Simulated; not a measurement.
```xyz
23
Lattice="-5.4095 3.1232 5.7701 5.4095 -3.1232 5.7701 3.6063 6.2464 -5.7701" Properties=species:S:1:pos:R:3 pbc="T T T"
Hf   -0.0183    0.1925    0.0334
Hf    1.8032    0.0000    5.7701
Hf   -1.7849    2.9306    5.7368
Hf    1.8251    3.1739    5.5312
Hf    1.7914    3.2370    0.0988
Hf    5.3876    3.0725    0.2389
Hf    0.0118    6.1326   -0.0988
S     1.7714    1.4059    3.8533
S    -3.5894    4.2171    4.3621
S     5.6753    1.0661    4.2248
S    -0.1098    4.2615    4.3283
S     3.6128    4.3090    4.2952
S     3.7848    4.4689   -1.1035
S     3.4601   -1.8018    4.5985
S     1.7128    7.2869   -1.4756
S     0.0904    2.0827    1.4756
S     0.1463    1.8018    6.9417
S     3.5999    1.9373    1.4750
S     3.4278    1.7775    6.8736
S     1.5373    5.1803    1.5453
S     7.3225    1.9849    1.4418
S    -0.0169    8.2756    1.4080
S     5.4413    4.8404    1.9168
```

These are results of DFT PBE+D3(BJ), scalar-relativistic, plane waves, PAW, not measurements.

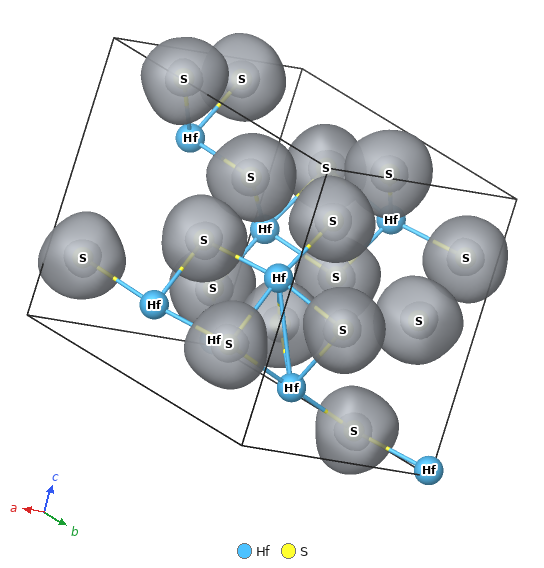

Hf₇S₁₆ (cell charge −4, with a compensating background) (cell with a defect). Isosurface of the electron localisation function at 0.7 (grey), seen at an oblique angle. Core shells and regions of very low density are left out. Sticks mark near contacts.

Core electrons are frozen (PAW), and the valence fields are smoothed inside the atomic spheres.

Question: Where are the electrons localised?

Answer: At this value the surface marks out 16 regions wrapped around S (the valence shell of each), counted in one cell of 23 atoms. Regions shared between cells count once.

Values along some short contacts:
Hf–S (2.38 Å): the ELF peaks at about 0.80 in the valence shell of S, 0.8 Å from its nucleus, and is about 0.35 at the midpoint. Hf–Hf (3.18 Å): the ELF is about 0.20 at the midpoint (no localised pair shows between them).

Question: Metal or insulator at this level of theory?

Answer: It is gapped, with a Kohn–Sham gap of 0.72 eV on the k-point mesh (the band edges may lie off the mesh, which would make the gap smaller).

The PBE+D3(BJ) relaxation behind this (23 atoms in its input) needed 6 min on 4 threads (processor not recorded). Launch command: `dft run input.yaml --threads 4 --pin off --max-ram 9216MiB --backend cpu --events-out ev --progress --plain --runs-dir out`. The program was a development build.
